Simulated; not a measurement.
**Run report: Ga12H2CN12F2, single-point calculation (part 1 of 2)**

System: Ga12H2CN12F2 (slab, 29 atoms in the cell).
Method: DFT PBE+D3(BJ), scalar-relativistic, plane waves, PAW, no spin polarisation.

The structure derives from an entry of the Crystallography Open Database. It belongs to a series of runs on one base structure; here: the whole at its places in the relaxed adsorbed structure. Figures and captions count atoms from 1; the log counts them from 0 in places.

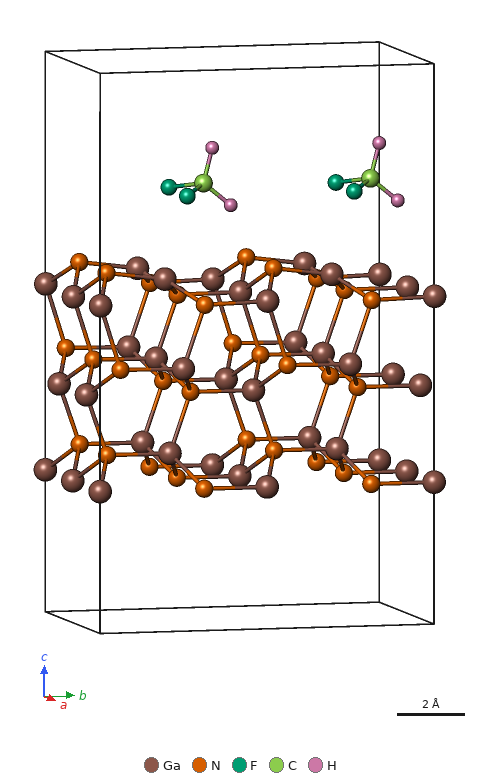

The input geometry (ball-and-stick view of the 1 × 2 repeat of the cell, with the vacuum cut short, seen slightly off an axis). An atom can appear more than once, as a periodic image.

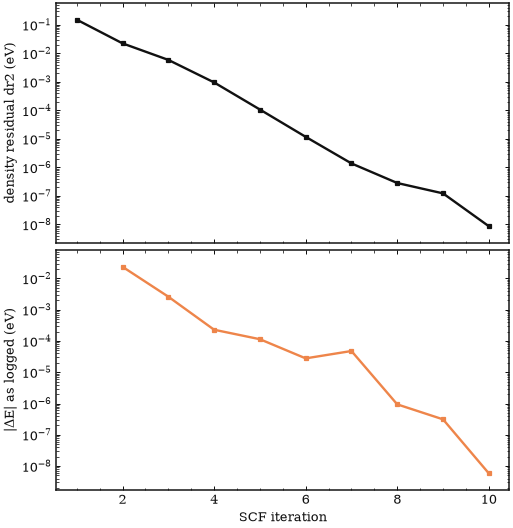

Convergence of the self-consistent field: density residual dr2 and size of the energy change against the SCF iteration. The residual falls at every step.

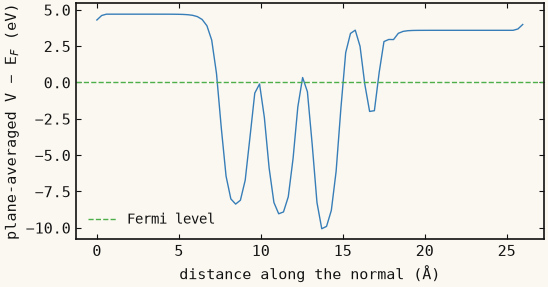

Plane average of the electrostatic potential energy of an electron across the cell, from the Fermi level. The vacuum level lies 3.59 eV above the Fermi level on the upper side and 4.70 eV on the lower.

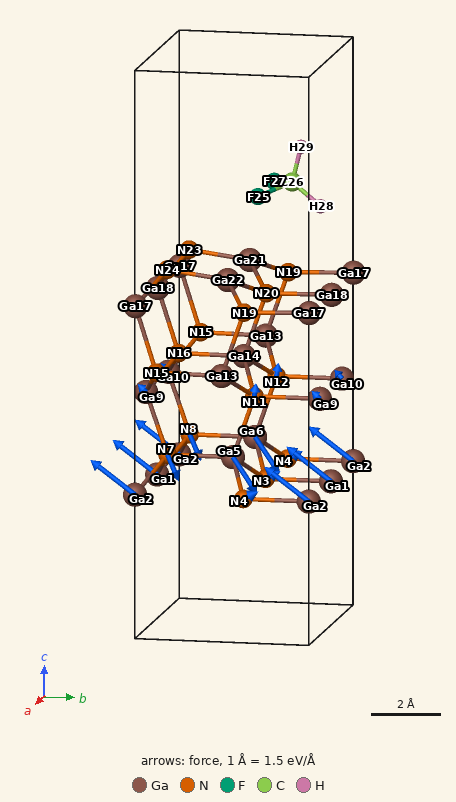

Forces on the atoms as blue arrows (ball-and-stick view of the cell of the calculation, with the vacuum cut short, seen slightly off an axis; atoms are numbered from 1 in the order of the input); the smallest are left out. The largest act on Ga1, Ga2 (2.49 eV/Å); Ga5, Ga6 (1.95 eV/Å); N7, N8 (1.29 eV/Å); N3, N4 (0.77 eV/Å). The geometry is not a stationary point of this energy.

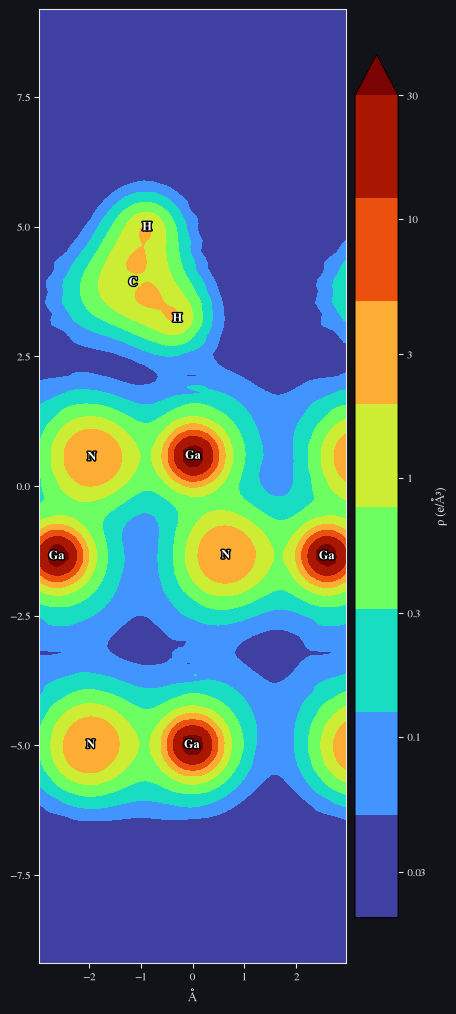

Valence charge density (pseudo) on the (100) plane of the calculation cell, a cut from vacuum to vacuum. Atoms in the plane: Ga, N, C and H. C–H (1.10 Å): ρ is about 2.2 e/Å³ halfway. Ga–N (1.96 Å): the density is about 0.74 e/Å³ at the midpoint. Ga–N (2.02 Å): ρ at the midpoint is about 0.64 e/Å³. The density dies away to nearly zero in the vacuum. The fields are those of the smooth PAW valence density.

These pictures come from the run below.

The input
```yaml
crystal:
  lattice:
    - [6.3931260417, 0.0, 0.0]
    - [0.0, 5.2085710379, 0.0]
    - [0.0, 0.0, 26.271077822]
  atoms:
    - { symbol: Ga, position: [0.5, 0.000811033, 0.304517388] }
    - { symbol: Ga, position: [0.0, 0.000811033, 0.304517388] }
    - { symbol: "N", position: [0.5, 0.624188967, 0.304517388] }
    - { symbol: "N", position: [0.0, 0.624188967, 0.304517388] }
    - { symbol: Ga, position: [0.75, 0.500811033, 0.3396422606] }
    - { symbol: Ga, position: [0.25, 0.500811033, 0.3396422606] }
    - { symbol: "N", position: [0.75, 0.124188967, 0.3396422606] }
    - { symbol: "N", position: [0.25, 0.124188967, 0.3396422606] }
    - { symbol: Ga, position: [0.75, 0.000811033, 0.4098920057] }
    - { symbol: Ga, position: [0.25, 0.000811033, 0.4098920057] }
    - { symbol: "N", position: [0.75, 0.624188967, 0.4098920057] }
    - { symbol: "N", position: [0.25, 0.624188967, 0.4098920057] }
    - { symbol: Ga, position: [1.31199e-05, 0.4988915835, 0.4433515416] }
    - { symbol: Ga, position: [0.5000179646, 0.4998564921, 0.4430464842] }
    - { symbol: "N", position: [5.085e-07, 0.1228159233, 0.4443790235] }
    - { symbol: "N", position: [0.4999959855, 0.1241673059, 0.4436146616] }
    - { symbol: Ga, position: [1.86018e-05, 0.0035318087, 0.5189221636] }
    - { symbol: Ga, position: [0.5000051864, 0.0048336423, 0.5167021425] }
    - { symbol: "N", position: [8.72687e-05, 0.6274600979, 0.5165465797] }
    - { symbol: "N", position: [0.5001284951, 0.6282925936, 0.5156664576] }
    - { symbol: Ga, position: [0.250834815, 0.4700887471, 0.5407375429] }
    - { symbol: Ga, position: [0.7494206545, 0.4701816193, 0.5408401331] }
    - { symbol: "N", position: [0.2518980288, 0.1211447366, 0.5498608751] }
    - { symbol: "N", position: [0.7481546147, 0.1210673195, 0.5498448125] }
    - { symbol: F, position: [0.681843887, 0.6270784179, 0.6339341887] }
    - { symbol: C, position: [0.509061156, 0.7806101, 0.6437999512] }
    - { symbol: F, position: [0.3332985484, 0.6312240716, 0.6353910956] }
    - { symbol: H, position: [0.5091006536, 0.9437734696, 0.6173848159] }
    - { symbol: H, position: [0.5126100878, 0.8316128248, 0.6843418652] }
basis:
  ecutwfc: 420
kpoints:
  mp_grid: { grid: [3, 3, 1] }
hamiltonian:
  xc: pbe
  dispersion: d3bj
scf:
  occupations: { method: gaussian, width: 0.05 }
output:
  forces: true
  eigenvalues: true
  write_density: true
  volumetric_format: npy
efield:
  axis: 3
  dipole_correction: true
  ramp_width: 0.04
```

Launch command:
```bash
dft run input.yaml --threads 4 --pin off --max-ram 10240MiB --backend cpu --events-out ev --progress --plain --runs-dir out
```

Log
```
Engine: dft, x86_64-unknown-linux-gnu
Pseudopotentials: kind: paw
Pseudopotential: Ga, paw, valence charge 13, recommended cutoff 420 eV (normal), Ga.paw
Pseudopotential: N, paw, valence charge 5, recommended cutoff 420 eV (normal), N.paw
Pseudopotential: F, paw, valence charge 7, recommended cutoff 420 eV (normal), F.paw
Pseudopotential: C, paw, valence charge 4, recommended cutoff 420 eV (normal), C.paw
Pseudopotential: H, paw, valence charge 1, recommended cutoff 420 eV (normal), H.paw
Functional definition: PBE
  parameter kappa = 0.804
  parameter beta = 0.06672455060314922
  exchange = pbe_x(kappa = kappa, mu = beta*pi^2/3)
  correlation = pbe_c(beta = beta)
Crystal: 29 atoms, lattice volume = 874.802 Å³
Basis set: ecut = 420 eV, 17127 PW (Γ), exchange–correlation on 90×72×360 points (8 copies of the dense FFT grid, shifted against one another)
Bands: 147, of which v1, the nominal top of the filled ones, is band 118 counted from 1 (117 counted from 0)
Symmetry: 1 space group operations
Space group: P1 (ITA 1), of the structure as read, at distance tolerance 9.6e-5 Å
k-points: 5 of 9 (time reversal used)
Non-local potential: Ga, projectors of the file, l = 0: 2, l = 1: 2, l = 2: 3, l = 3: 1
Non-local potential: N, projectors of the file, l = 0: 2, l = 1: 2, l = 2: 1
Non-local potential: F, projectors of the file, l = 0: 2, l = 1: 2, l = 2: 1
Non-local potential: C, projectors of the file, l = 0: 2, l = 1: 2, l = 2: 1
Non-local potential: H, projectors of the file, l = 0: 2, l = 1: 1
PAW form: soft (Blöchl's): semilocal exchange-correlation on the pseudo side does not see the compensation charge
PAW one-centre angular grid: Ga, 590 points (default); XC on 64 Gauss nodes
PAW one-centre angular grid: N, 110 points (default); XC on 64 Gauss nodes
PAW one-centre angular grid: F, 110 points (default); XC on 64 Gauss nodes
PAW one-centre angular grid: C, 110 points (default); XC on 64 Gauss nodes
PAW one-centre angular grid: H, 110 points (default); XC on 64 Gauss nodes
Initial density: superposition of atomic densities (neutral atoms: chi_scale 0, normalization atom), corrected by the library's trained network
Initial wavefunctions: pseudopotential atomic-orbital guess
Functional: x = pbe(κ = 0.804, μ = 0.2195149727645171), c = pbe(β = 0.06672455060314922)
SCF iter   1: F=—  HF=-51911.254129 eV  |F-HF|=—  |Δ(HF+E_count)|=         —  Δρ=2.57e-3  dr2=1.51e-1  ethr=1.77e-3  p=0.060 e·Å  D=1.24e-2 V/Å  ΔV_dip=-0.33 eV  dr2_dipole=2.18e-3  V_vac-E_F(+/−)=4.20/4.52 eV  ⟨swp⟩=6.2  Hψ=2971  notcnv=0  defer=89
efield: sawtooth ramp at fractional position 0.9744 (placed from the atoms, in the widest stretch of the axis that holds none; the zero of the levels goes with the place), width 0.0400; the density the first Hamiltonian is built on has a dipole p = 0.060 e·Å; the dipole correction subtracts the counter field D = 1.24e-2 V/Å, which shifts the + side's vacuum level by -0.33 eV against the − side's; the planar-averaged density in the ramp window peaks in size at 2.1e-5 e/Å³
preconditioner: auto → Resta (q_TF=auto, 2.193 Å⁻¹)  ε∞=2.5  [insulator: Δε(μ)=0.704 eV  Ē_g=15.728 eV  σ=0.050 eV  W_gap=1.00  n_scr=152 (ndim 8)  ℏωp=19.3 eV  f_vac=0.600  D(μ)=0.00/eV (n_scr^D=0)  ε∞_Penn≈2.5  vacuum switching on, ρ_ref=1.8e-2 e/Å³]
SCF iter   2: F=—  HF=-51911.230519 eV  |F-HF|=—  |Δ(HF+E_count)|=   2.36e-2  Δρ=1.49e-3  dr2=2.23e-2  ethr=6.39e-5  p=0.132 e·Å  D=2.74e-2 V/Å  ΔV_dip=-0.72 eV  dr2_dipole=1.06e-3  V_vac-E_F(+/−)=3.96/4.68 eV  ⟨swp⟩=2.0  Hψ=1151  notcnv=0  defer=123
SCF iter   3: F=—  HF=-51911.227907 eV  |F-HF|=—  |Δ(HF+E_count)|=   2.61e-3  Δρ=6.84e-4  dr2=5.87e-3  ethr=9.45e-6  p=0.168 e·Å  D=3.47e-2 V/Å  ΔV_dip=-0.91 eV  dr2_dipole=4.05e-5  V_vac-E_F(+/−)=3.76/4.68 eV  ⟨swp⟩=2.0  Hψ=1173  notcnv=0  defer=123
SCF iter   4: F=—  HF=-51911.228135 eV  |F-HF|=—  |Δ(HF+E_count)|=   2.29e-4  Δρ=3.26e-4  dr2=9.54e-4  ethr=2.49e-6  p=0.188 e·Å  D=3.90e-2 V/Å  ΔV_dip=-1.02 eV  dr2_dipole=1.43e-4  V_vac-E_F(+/−)=3.66/4.68 eV  ⟨swp⟩=2.8  Hψ=1162  notcnv=0  defer=123
SCF iter   5: F=—  HF=-51911.228249 eV  |F-HF|=—  |Δ(HF+E_count)|=   1.14e-4  Δρ=1.14e-4  dr2=1.07e-4  ethr=4.04e-7  p=0.203 e·Å  D=4.19e-2 V/Å  ΔV_dip=-1.10 eV  dr2_dipole=2.06e-6  V_vac-E_F(+/−)=3.60/4.70 eV  ⟨swp⟩=2.4  Hψ=1159  notcnv=0  defer=123
SCF iter   6: F=—  HF=-51911.228277 eV  |F-HF|=—  |Δ(HF+E_count)|=   2.78e-5  Δρ=3.81e-5  dr2=1.18e-5  ethr=4.52e-8  p=0.204 e·Å  D=4.22e-2 V/Å  ΔV_dip=-1.11 eV  dr2_dipole=7.78e-7  V_vac-E_F(+/−)=3.59/4.70 eV  ⟨swp⟩=2.2  Hψ=1193  notcnv=0  defer=123
SCF iter   7: F=—  HF=-51911.228229 eV  |F-HF|=—  |Δ(HF+E_count)|=   4.78e-5  Δρ=1.41e-5  dr2=1.38e-6  ethr=4.99e-9  p=0.205 e·Å  D=4.23e-2 V/Å  ΔV_dip=-1.11 eV  dr2_dipole=4.37e-8  V_vac-E_F(+/−)=3.59/4.70 eV  ⟨swp⟩=2.0  Hψ=1265  notcnv=0  defer=123
SCF iter   8: F=—  HF=-51911.228230 eV  |F-HF|=—  |Δ(HF+E_count)|=   9.40e-7  Δρ=6.15e-6  dr2=2.84e-7  ethr=5.83e-10  p=0.204 e·Å  D=4.23e-2 V/Å  ΔV_dip=-1.11 eV  dr2_dipole=5.11e-9  V_vac-E_F(+/−)=3.59/4.70 eV  ⟨swp⟩=2.0  Hψ=1202  notcnv=0  defer=123
SCF iter   9: F=—  HF=-51911.228231 eV  |F-HF|=—  |Δ(HF+E_count)|=   3.12e-7  Δρ=3.46e-6  dr2=1.23e-7  ethr=4.24e-11  p=0.204 e·Å  D=4.23e-2 V/Å  ΔV_dip=-1.11 eV  dr2_dipole=1.59e-9  V_vac-E_F(+/−)=3.59/4.70 eV  ⟨swp⟩=20.8  Hψ=4286  notcnv=0
SCF iter  10: F=-51911.228231 eV  HF=-51911.228231 eV  |F-HF|=1.07e-8  |Δ(HF+E_count)|=   5.85e-9  Δρ=1.10e-6  dr2=8.68e-9  ethr=4.24e-11  p=0.204 e·Å  D=4.23e-2 V/Å  ΔV_dip=-1.11 eV  dr2_dipole=2.12e-11  V_vac-E_F(+/−)=3.59/4.70 eV  ⟨swp⟩=7.0  Hψ=2951  notcnv=0
SCF 1 converged in 10 iterations: F = -51911.228231 eV  dr2 = 8.68e-9
  greatest PAW one-centre occupation: 0.996 electrons in one spin orbital (limit 2), on the Ga atom at site 16 (counted from 0), in its partial waves of l = 2
SCF converged after 10 iterations
Free energy (F): -51911.228231 eV
Harris-Foulkes:  -51911.228231 eV  (|F-HF|=1.07e-8)
Internal energy: -51911.228231 eV  (E = F + TS)
E sigma→0 (E₀):  -51911.228231 eV
Fermi energy:    0.786650 eV
Dipole field:    D = 0.042292 V/Å  (p = 0.204460 e·Å, saw-weighted, corrected)
Work function:   Φ+ = 3.5892 eV   Φ− = 4.7002 eV
Levels:          The Fermi level and band energies are counted from a zero that moves with the ramp; work functions are not
```

Time and hardware: the PBE+D3(BJ) single point behind this (29 atoms in its input) took 43 s (wall time) on 4 threads of Intel Xeon at 2.7 GHz, with a peak memory of 2.6 GiB. The host was shared, and the program was a development build.
